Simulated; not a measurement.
# Cu2Se (Berzelianite): Wannier functions and tight-binding models

Aim: build maximally localised Wannier functions for Cu2Se (Berzelianite) from several sets of trial orbitals, and check spreads and centres, and how well the models interpolate the bands. Plan: PBE, anion s p, 6×6×6; PBE, anion s p, 4×4×4; PBE, anion s p, 8×8×8; PBE, anion p, 6×6×6; PBE, metal d and anion p, 6×6×6; PBE, metal d, 6×6×6; r2SCAN, anion s p, 6×6×6; r2SCAN, metal d and anion p, 6×6×6 (level, trial orbitals, Wannier mesh).

Computed with an electronic-structure code (plane waves, PAW, unless a step's input says otherwise).

2 further runs of the same task are left out: 2 that didn't finish. Runs told in other sessions of the task aren't counted.

## (1) Starting point

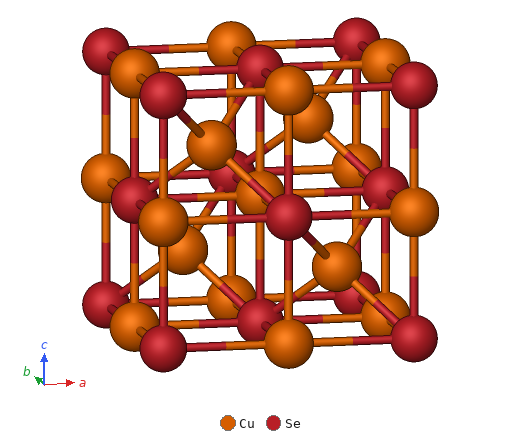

Start, viewed slightly off an axis; copper orange, selenium red. Atoms on the faces are drawn again on the opposite ones. The cell drawn here is the conventional one.

Coordinates:

```cif
data_structure
_symmetry_space_group_name_H-M 'P 1'
_symmetry_Int_Tables_number 1
_cell_length_a 4.0583
_cell_length_b 4.0583
_cell_length_c 4.0583
_cell_angle_alpha 60.000
_cell_angle_beta 60.000
_cell_angle_gamma 60.000
_cell_volume 47.26
loop_
_atom_site_label
_atom_site_type_symbol
_atom_site_fract_x
_atom_site_fract_y
_atom_site_fract_z
_atom_site_occupancy
Cu1 Cu 0.25000 0.25000 0.25000 1
Cu2 Cu 0.50000 0.50000 0.50000 1
Se1 Se 0.00000 0.00000 0.00000 1
```

The cell was relaxed beforehand with r2SCAN; those runs aren't shown. No spin polarisation is used; should the compound be magnetic, its bands and low-energy spectrum would differ.

## (2) PBE, anion s p, 6×6×6

Input file input.yaml:

```yaml
crystal:
  lattice:
    - [0.0, 2.8696595414, 2.8696595414]
    - [2.8696595414, 0.0, 2.8696595414]
    - [2.8696595414, 2.8696595414, 0.0]
  atoms:
    - { symbol: Cu, position: [0.25, 0.25, 0.25] }
    - { symbol: Cu, position: [0.5, 0.5, 0.5] }
    - { symbol: Se, position: [0.0, 0.0, 0.0] }
kpoints:
  mp_grid: { grid: [6, 6, 6] }
  band_path:
    path:
      - [[0.0, 0.0, 0.0], [-0.5, -0.5, -2.752182458234e-34], [-0.375, -0.375, 0.25]]
      - [[-0.375, 4.94955872861e-17, 0.375], [0.0, 0.0, 0.0], [4.315172169283e-18, 4.315172169283e-18, 0.5], [-0.5, -0.25, 0.25], [-0.5, -0.5, -2.752182458234e-34]]
    npoints: 10
hamiltonian:
  xc: pbe
scf:
  occupations: { method: fermi_dirac, width: 0.02 }
  n_extra_bands: 6
output:
  forces: false
  stress: false
  eigenvalues: true
  wannier:
    kmesh: [6, 6, 6]
    projections: [{ species: Se, l: s, shell: 4 }, { species: Se, l: p, shell: 4 }]
    minimise: true
    write_hr: true
    conv_tol: 1.0e-08
    max_iter: 3000
```

On the command line:

```bash
$ dft run input.yaml --threads 4 --pin off --max-ram 3686MiB --backend cpu --events-out ev --progress --plain --runs-dir out
```

The log of the run (excerpt; [...] marks lines left out):

```text
Warning: RAYON_NUM_THREADS=4 ignored (pool sized by the plan → 4); use --threads N
scf.n_extra_bands = 6 over 27 filled bands (N_el = 54.0): the run solves 33 bands
[...]
Pseudopotentials: kind: paw
Pseudopotential: Cu, paw, valence charge 19, recommended cutoff 420 eV (normal), Cu.paw
Pseudopotential: Se, paw, valence charge 16, recommended cutoff 420 eV (normal), Se.paw
Functional definition: PBE
[...]
Crystal: 3 atoms, lattice volume = 47.263 Å³
Basis set: ecut = 420 eV, 941 PW (Γ)
Bands: 33, of which v1, the nominal top of the filled ones, is band 27 counted from 1 (26 counted from 0)
Symmetry: 24 space group operations
Space group: F-43m (ITA 216), of the structure as read, at distance tolerance 3.6e-5 Å
k-points: 16 of 216 (time reversal used)
[...]
SCF iter   1: F=—  HF=-18719.268979 eV  |F-HF|=—  |Δ(HF+E_count)|=         —  Δρ=5.79e-3  dr2=1.42e-2  ethr=1.77e-3  ⟨swp⟩=5.3  Hψ=1891  notcnv=0
[...]
SCF iter   7: F=-18719.266343 eV  HF=-18719.266343 eV  |F-HF|=8.92e-8  |Δ(HF+E_count)|=   6.96e-8  Δρ=1.61e-5  dr2=7.98e-8  ethr=1.85e-10  ⟨swp⟩=6.1  Hψ=1635  notcnv=0
[...]
NSCF: frozen V_eff on 62 k-points
NSCF: frozen V_eff on 19 k-points
the Wannier pass solved 19 of the 216 points of its mesh, and has the states at the others by symmetry: states obtained by the crystal's operations at points that were solved too leave a residual of 2.67e-13 eV (read by the count's bands and the next), within 6.67e-6 eV
NSCF: frozen V_eff on 19 k-points
the Wannier pass solved 19 of the 216 points of its mesh, and has the states at the others by symmetry: states obtained by the crystal's operations at points that were solved too leave a residual of 7.28e-13 eV (read by the count's bands and the next), within 6.67e-6 eV
SCF converged after 7 iterations
Free energy (F): -18719.266343 eV
[...]
E sigma→0 (E₀):  -18719.265555 eV
Entropy (-TS):   -0.001575 eV (-0.525 meV/atom)
Fermi energy:    13.143776 eV
[...]
--- Band table (eV; the first three rows and the last of 16) ---
[...]
Wannier search: line search 1 of at most 3000: gauge-dependent spread (as the search counts it) 2.8553008 Å², largest recent change 6.8e-2 Å² and fall left 5.0e-4 Å² against conv_tol 1.0e-8 Å², 0 stops escaped
```

Run time: 3.4 s. Hardware: 4 threads of Arm Neoverse V2, shared host; peak memory 0.42 GiB.

wannier.win names the bands that the functions span: 14, combinations of 15-28 (counted from 1; 27 are filled by count, though the bands overlap). Combinations are drawn from entangled bands, so such a model needn't follow any one band.

The head of wannier.spreads.toml:

```toml
omega_i_ang2 = 16.31230896261326
omega_d_ang2 = 0.03223787083690697
omega_od_ang2 = 1.2488029950340591
omega_total_ang2 = 17.593349828484225
least_projectability = 0.6129190805112269
b_vectors_match_mmn = true
n_iter = 23
converged = true
rejected_fitted_steps = 0
```

The functions (centres in Å, on-site energies from the highest level of the last filled band):

```csv
n,x,y,z,spread (Å²),on-site (eV),nearest atoms,distance (Å)
1,0.412,0.412,0.412,4.398,-6.607,Se3,0.71
2,-0.412,-0.412,0.412,4.398,-6.607,Se3,0.71
3,0.412,-0.412,-0.412,4.398,-6.607,Se3,0.71
4,-0.412,0.412,-0.412,4.398,-6.607,Se3,0.71
```

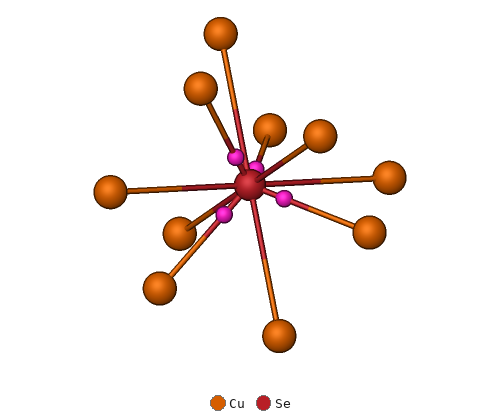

The centres of one cell as small magenta balls, with the atoms within 3.1 Å of them; no cell is drawn.

The largest hoppings ⟨m, 0|H|n, R⟩, one of each Hermitian pair (signs follow the phases of the functions):

```csv
m,n,R,distance (Å),t (eV)
1,3,0 0 0,1.16,2.381
2,3,0 0 0,1.16,2.381
1,2,0 0 0,1.16,-2.381
3,4,0 0 0,1.16,2.381
1,4,0 0 0,1.16,-2.381
2,4,0 0 0,1.16,-2.381
1,4,0 1 0,2.89,-0.637
1,2,0 0 1,2.89,-0.637
4,3,1 -1 0,2.89,0.637
2,4,0 1 -1,2.89,-0.637
2,3,1 0 -1,2.89,0.637
1,3,1 0 0,2.89,0.637
4,4,0 1 0,4.06,0.450
1,1,0 0 1,4.06,0.450
```

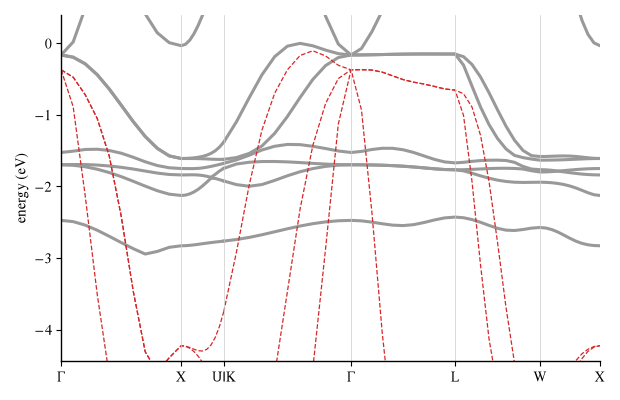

Computed bands near the Fermi level, where this level leaves no gap (grey) and the bands interpolated from the model (red, dashed), from the highest level of the last filled band. Only the window of the computed bands is shown.

Along the path each interpolated band stays within 0.02, 0.62, 0.65, 0.51 eV of the nearest computed level, from the lowest band up.

## (3) PBE, anion s p, 4×4×4

Changes to input.yaml since step 2:

```diff
@@ -26,3 +26,3 @@
   wannier:
-    kmesh: [6, 6, 6]
+    kmesh: [4, 4, 4]
     projections: [{ species: Se, l: s, shell: 4 }, { species: Se, l: p, shell: 4 }]
```

On the command line:

```bash
$ dft run input.yaml --threads 4 --pin off --max-ram 3686MiB --backend cpu --events-out ev --progress --plain --runs-dir out
```

The log of the run (excerpt; [...] marks lines left out):

```text
Warning: RAYON_NUM_THREADS=4 ignored (pool sized by the plan → 4); use --threads N
scf.n_extra_bands = 6 over 27 filled bands (N_el = 54.0): the run solves 33 bands
[...]
[... 4 set-up lines as earlier in the session ...]
[...]
Crystal: 3 atoms, lattice volume = 47.263 Å³
Basis set: ecut = 420 eV, 941 PW (Γ)
Bands: 33, of which v1, the nominal top of the filled ones, is band 27 counted from 1 (26 counted from 0)
[... 2 set-up lines as earlier in the session ...]
k-points: 16 of 216 (time reversal used)
[...]
SCF iter   1: F=—  HF=-18719.268979 eV  |F-HF|=—  |Δ(HF+E_count)|=         —  Δρ=5.79e-3  dr2=1.42e-2  ethr=1.77e-3  ⟨swp⟩=5.3  Hψ=1891  notcnv=0
[...]
NSCF: frozen V_eff on 62 k-points
NSCF: frozen V_eff on 10 k-points
the Wannier pass solved 10 of the 64 points of its mesh, and has the states at the others by symmetry: states obtained by the crystal's operations at points that were solved too leave a residual of 2.59e-13 eV (read by the count's bands and the next), within 6.67e-6 eV
NSCF: frozen V_eff on 10 k-points
the Wannier pass solved 10 of the 64 points of its mesh, and has the states at the others by symmetry: states obtained by the crystal's operations at points that were solved too leave a residual of 6.03e-13 eV (read by the count's bands and the next), within 6.67e-6 eV
SCF converged after 7 iterations
Free energy (F): -18719.266343 eV
[...]
E sigma→0 (E₀):  -18719.265555 eV
Entropy (-TS):   -0.001575 eV (-0.525 meV/atom)
Fermi energy:    13.143776 eV
[...]
--- Band table (eV; the first three rows and the last of 16) ---
[...]
Wannier search: line search 1 of at most 3000: gauge-dependent spread (as the search counts it) 2.7415915 Å², largest recent change 3.4e-2 Å² and fall left 5.5e-4 Å² against conv_tol 1.0e-8 Å², 0 stops escaped
```

Wall time 3 s (4 threads of Arm Neoverse V2, shared host); peak memory 0.35 GiB.

wannier.win names the bands that the functions span: 14, combinations of 15-28 (counted from 1; 27 are filled by count, though the bands overlap). Combinations are drawn from entangled bands, so such a model needn't follow any one band.

The head of wannier.spreads.toml:

```toml
omega_i_ang2 = 12.00931089003079
omega_d_ang2 = 0.03461051726708653
omega_od_ang2 = 1.375682596037184
omega_total_ang2 = 13.41960400333506
least_projectability = 0.6194303248028901
b_vectors_match_mmn = true
n_iter = 25
converged = true
rejected_fitted_steps = 1
```

The functions (centres in Å, on-site energies from the highest level of the last filled band):

```csv
n,x,y,z,spread (Å²),on-site (eV),nearest atoms,distance (Å)
1,-0.413,-0.413,0.413,3.355,-6.588,Se3,0.72
2,0.413,0.413,0.413,3.355,-6.588,Se3,0.72
3,0.413,-0.413,-0.413,3.355,-6.588,Se3,0.72
4,-0.413,0.413,-0.413,3.355,-6.588,Se3,0.72
```

Along the path each interpolated band stays within 0.06, 0.70, 0.60, 0.58 eV of the nearest computed level, from the lowest band up.

## (4) PBE, anion s p, 8×8×8

Changes to input.yaml since step 3:

```diff
@@ -26,3 +26,3 @@
   wannier:
-    kmesh: [4, 4, 4]
+    kmesh: [8, 8, 8]
     projections: [{ species: Se, l: s, shell: 4 }, { species: Se, l: p, shell: 4 }]
```

On the command line:

```bash
$ dft run input.yaml --threads 4 --pin off --max-ram 3686MiB --backend cpu --events-out ev --progress --plain --runs-dir out
```

The log of the run (excerpt; [...] marks lines left out):

```text
Warning: RAYON_NUM_THREADS=4 ignored (pool sized by the plan → 4); use --threads N
scf.n_extra_bands = 6 over 27 filled bands (N_el = 54.0): the run solves 33 bands
[...]
[... 4 set-up lines as earlier in the session ...]
[...]
Crystal: 3 atoms, lattice volume = 47.263 Å³
Basis set: ecut = 420 eV, 941 PW (Γ)
Bands: 33, of which v1, the nominal top of the filled ones, is band 27 counted from 1 (26 counted from 0)
[... 2 set-up lines as earlier in the session ...]
k-points: 16 of 216 (time reversal used)
[...]
SCF iter   1: F=—  HF=-18719.268979 eV  |F-HF|=—  |Δ(HF+E_count)|=         —  Δρ=5.79e-3  dr2=1.42e-2  ethr=1.77e-3  ⟨swp⟩=5.3  Hψ=1891  notcnv=0
[...]
NSCF: frozen V_eff on 62 k-points
NSCF: frozen V_eff on 32 k-points
the Wannier pass solved 32 of the 512 points of its mesh, and has the states at the others by symmetry: states obtained by the crystal's operations at points that were solved too leave a residual of 4.86e-13 eV (read by the count's bands and the next), within 5.56e-6 eV
NSCF: frozen V_eff on 32 k-points
the Wannier pass solved 32 of the 512 points of its mesh, and has the states at the others by symmetry: states obtained by the crystal's operations at points that were solved too leave a residual of 4.50e-13 eV (read by the count's bands and the next), within 5.56e-6 eV
SCF converged after 7 iterations
Free energy (F): -18719.266343 eV
[...]
E sigma→0 (E₀):  -18719.265555 eV
Entropy (-TS):   -0.001575 eV (-0.525 meV/atom)
Fermi energy:    13.143776 eV
[...]
--- Band table (eV; the first three rows and the last of 16) ---
[...]
Wannier search: line search 1 of at most 3000: gauge-dependent spread (as the search counts it) 2.8897775 Å², largest recent change 1.0e-1 Å² and fall left 2.9e-4 Å² against conv_tol 1.0e-8 Å², 0 stops escaped
```

Wall time 5.6 s (4 threads of Arm Neoverse V2, shared host); peak memory 0.62 GiB.

wannier.win names the bands that the functions span: 14, combinations of 15-28 (counted from 1; 27 are filled by count, though the bands overlap). Combinations are drawn from entangled bands, so such a model needn't follow any one band.

The head of wannier.spreads.toml:

```toml
omega_i_ang2 = 18.72859565299933
omega_d_ang2 = 0.03592514812162133
omega_od_ang2 = 1.1217205610357266
omega_total_ang2 = 19.886241362156678
least_projectability = 0.6106425419201258
b_vectors_match_mmn = true
n_iter = 23
converged = true
rejected_fitted_steps = 0
```

The functions (centres in Å, on-site energies from the highest level of the last filled band):

```csv
n,x,y,z,spread (Å²),on-site (eV),nearest atoms,distance (Å)
1,-0.412,0.412,-0.412,4.972,-6.607,Se3,0.71
2,0.412,0.412,0.412,4.972,-6.607,Se3,0.71
3,0.412,-0.412,-0.412,4.972,-6.607,Se3,0.71
4,-0.412,-0.412,0.412,4.972,-6.607,Se3,0.71
```

Along the path each interpolated band stays within 0.01, 0.65, 0.67, 0.52 eV of the nearest computed level, from the lowest band up.

## (5) PBE, anion p, 6×6×6

Changes to input.yaml since step 4:

```diff
@@ -26,4 +26,4 @@
   wannier:
-    kmesh: [8, 8, 8]
-    projections: [{ species: Se, l: s, shell: 4 }, { species: Se, l: p, shell: 4 }]
+    kmesh: [6, 6, 6]
+    projections: [{ species: Se, l: p, shell: 4 }]
     minimise: true
@@ -32 +32,5 @@
     max_iter: 3000
+  write_density: true
+  write_potential: true
+  elf: true
+  volumetric_format: npy
```

On the command line:

```bash
$ dft run input.yaml --threads 4 --pin off --max-ram 3686MiB --backend cpu --events-out ev --progress --plain --runs-dir out
```

The log of the run (excerpt; [...] marks lines left out):

```text
Warning: RAYON_NUM_THREADS=4 ignored (pool sized by the plan → 4); use --threads N
scf.n_extra_bands = 6 over 27 filled bands (N_el = 54.0): the run solves 33 bands
[...]
[... 4 set-up lines as earlier in the session ...]
[...]
Crystal: 3 atoms, lattice volume = 47.263 Å³
Basis set: ecut = 420 eV, 941 PW (Γ)
Bands: 33, of which v1, the nominal top of the filled ones, is band 27 counted from 1 (26 counted from 0)
[... 2 set-up lines as earlier in the session ...]
k-points: 16 of 216 (time reversal used)
[...]
SCF iter   1: F=—  HF=-18719.268979 eV  |F-HF|=—  |Δ(HF+E_count)|=         —  Δρ=5.79e-3  dr2=1.42e-2  ethr=1.77e-3  ⟨swp⟩=5.3  Hψ=1891  notcnv=0
[...]
NSCF: frozen V_eff on 62 k-points
NSCF: frozen V_eff on 19 k-points
the Wannier pass solved 19 of the 216 points of its mesh, and has the states at the others by symmetry: states obtained by the crystal's operations at points that were solved too leave a residual of 2.67e-13 eV (read by the count's bands and the next), within 6.67e-6 eV
NSCF: frozen V_eff on 19 k-points
the Wannier pass solved 19 of the 216 points of its mesh, and has the states at the others by symmetry: states obtained by the crystal's operations at points that were solved too leave a residual of 3.80e-13 eV (read by the count's bands and the next), within 6.67e-6 eV
SCF converged after 7 iterations
Free energy (F): -18719.266343 eV
[...]
E sigma→0 (E₀):  -18719.265555 eV
Entropy (-TS):   -0.001575 eV (-0.525 meV/atom)
Fermi energy:    13.143776 eV
[...]
--- Band table (eV; the first three rows and the last of 16) ---
[...]
Wannier search: line search 1 of at most 3000: gauge-dependent spread (as the search counts it) 0.9016972 Å², largest recent change 3.6e-2 Å² and fall left 1.5e-4 Å² against conv_tol 1.0e-8 Å², 0 stops escaped
```

It took 3.3 s on 4 threads of Arm Neoverse V2, shared host; peak memory 0.43 GiB.

wannier.win, as written (k points left out):

```
! dft wannier90 interface
! projections by site (counted from 0) and shell: 2 4P
! states of the run's bands (counted from 1): combinations of 15-28
! their least projectability: 0.6129
num_bands = 3
num_wann  = 3
num_iter  = 2000
conv_tol = 1e-8
conv_window = 5
guiding_centres = true
write_hr = true

begin unit_cell_cart
Ang
  0.0  2.8696595414  2.8696595414
  2.8696595414  0.0  2.8696595414
  2.8696595414  2.8696595414  0.0
end unit_cell_cart

begin atoms_frac
Cu  0.25  0.25  0.25
Cu  0.5  0.5  0.5
Se  0.0  0.0  0.0
end atoms_frac

mp_grid = 6 6 6
```

wannier.win names the bands that the functions span: combinations of 15-28 (counted from 1; 27 are filled by count, though the bands overlap). Combinations are drawn from entangled bands, so such a model needn't follow any one band.

The head of wannier.spreads.toml:

```toml
omega_i_ang2 = 17.35579242097469
omega_d_ang2 = 0.0463958294995161
omega_od_ang2 = 0.5260138562289751
omega_total_ang2 = 17.928202106703182
least_projectability = 0.6129190805130175
b_vectors_match_mmn = true
n_iter = 26
converged = true
rejected_fitted_steps = 0
```

The functions (centres in Å, on-site energies from the highest level of the last filled band):

```csv
n,x,y,z,spread (Å²),on-site (eV),nearest atoms,distance (Å)
1,-0.090,-0.169,0.090,5.976,-4.228,Se3,0.21
2,-0.090,0.090,-0.169,5.976,-4.228,Se3,0.21
3,0.169,0.090,0.090,5.976,-4.228,Se3,0.21
```

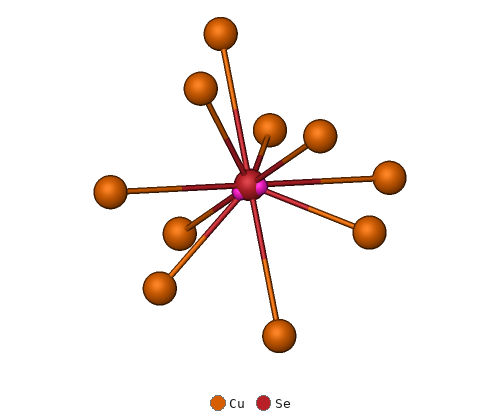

The centres of one cell as small magenta balls, with the atoms within 3.1 Å of them; no cell is drawn.

The largest hoppings ⟨m, 0|H|n, R⟩, one of each Hermitian pair (signs follow the phases of the functions):

```csv
m,n,R,distance (Å),t (eV)
2,2,1 -1 0,4.06,0.829
1,1,1 0 -1,4.06,0.829
3,3,1 0 0,4.06,0.829
3,2,0 1 0,3.69,0.509
1,2,0 1 -1,3.69,0.509
3,1,0 0 1,3.69,-0.509
3,3,0 1 0,4.06,0.481
1,1,0 0 1,4.06,0.481
```

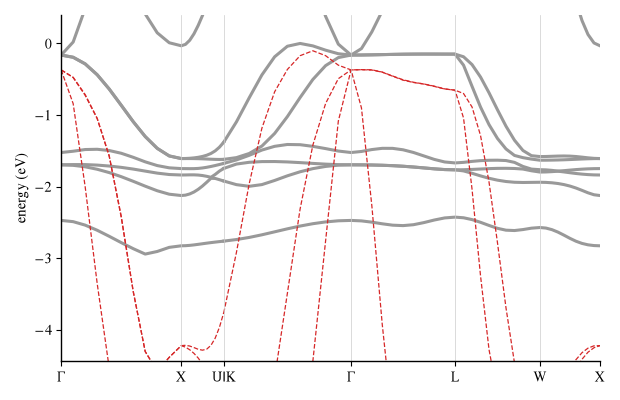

Computed bands near the Fermi level, where this level leaves no gap (grey) and the bands interpolated from the model (red, dashed), from the highest level of the last filled band. Only the window of the computed bands is shown.

Along the path each interpolated band stays within 0.65, 0.62, 0.50 eV of the nearest computed level, from the lowest band up.

(Part 1 of 2 ends here.)
